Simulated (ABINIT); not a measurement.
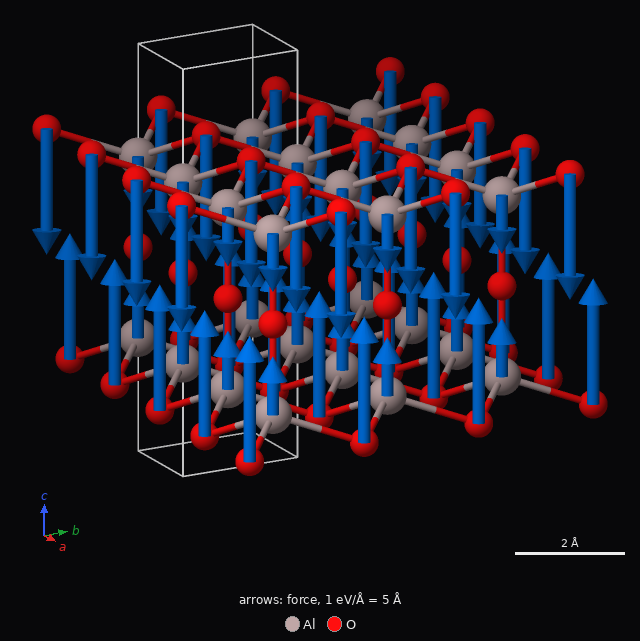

Starting geometry of solid Al2O3 (set up in P-3m1) with the computed forces as blue arrows. Style: ball-and-stick. Shown: the cell of the calculation, repeated 3 × 2 × 1 with one cell outlined, slightly off an axis.

The run lets cell and atoms move.

Method: Kohn-Sham DFT of a periodic cell, LDA, JTH PAW LDA v2.0 in ABINIT 10.8.3.

Input
```
# Pseudopotentials
pp_dirpath "./"
pseudos "Al.LDA_PW-JTH.xml, O.LDA_PW-JTH.xml"

# Structure
acell 3*1.0
rprim
     5.7022155940     0.0000000000     0.0000000000
    -2.8511077970     4.9382635623     0.0000000000
     0.0000000000     0.0000000000    14.3139875379
ntypat 2
znucl 13 8
natom 5
typat 1 1 2 2 2
xcart
     0.0000000000     0.0000000000    10.3354003877
     0.0000000000     0.0000000000     3.9785871501
     0.0000000000     0.0000000000     7.1569937689
     2.8511077973     1.6460878539    11.4590054675
    -0.0000000003     3.2921757084     2.8549820704
chkprim 0
chksymtnons 0
tolsym 1.0e-6

# Plane-wave basis
ecut 625.861884 eV
pawecutdg 45.0
pawovlp -1

# k points
kptopt 1
ngkpt 10 10 4
nshiftk 1
shiftk 0.0 0.0 0.0

# Exchange and correlation
ixc 7

# Bands and occupations
nband 16
occopt 3
tsmear 0.00183747

# SCF cycle
nstep 100
tolvrs 1.0e-9

# Output
iomode 3
prtwf 0
prtden 0
prteig 0
prtebands 0
enunit 1

# Relaxation
ionmov 2
ntime 60
tolmxf 0.0005
optcell 2
dilatmx 1.08
ecutsm 0.5
```

Launched with:
```bash
abinit run.abi > log 2>&1
```

> What follows when this structure is relaxed?

It isn't relaxed: the largest force vector, on O atoms, is 0.47 eV/Å. Measured relative to the changing cell, the final displacements run against the starting forces (cosine between the two patterns −0.96). After 13 geometry steps the energy has fallen by 17.1 meV per atom. The largest force component goes from 0.47 to 0.0054 eV/Å. The pressure goes from −8.43 to 0.01 GPa. The largest moves relative to the cell, 0.031 Å, are those of O atoms. By element the largest moves are O 0.031 Å, Al 0.027 Å. Cell: a = b 3.017 → 2.962 Å (−1.8 %), c 7.575 → 7.351 Å (−3.0 %). Volume −6.5 %. Near-neighbour distances that change, for instance: Al–O 1.841 → 1.806 Å, Al–O 1.682 → 1.659 Å. The space group stays P-3m1 (No. 164). The run took 20 min on 1 thread of Arm Neoverse V1, with other jobs on the host, peak memory 0.15 GiB.

Limits of the set-up: without a dispersion correction the spacing of layers or molecules that only dispersion holds together is unreliable.
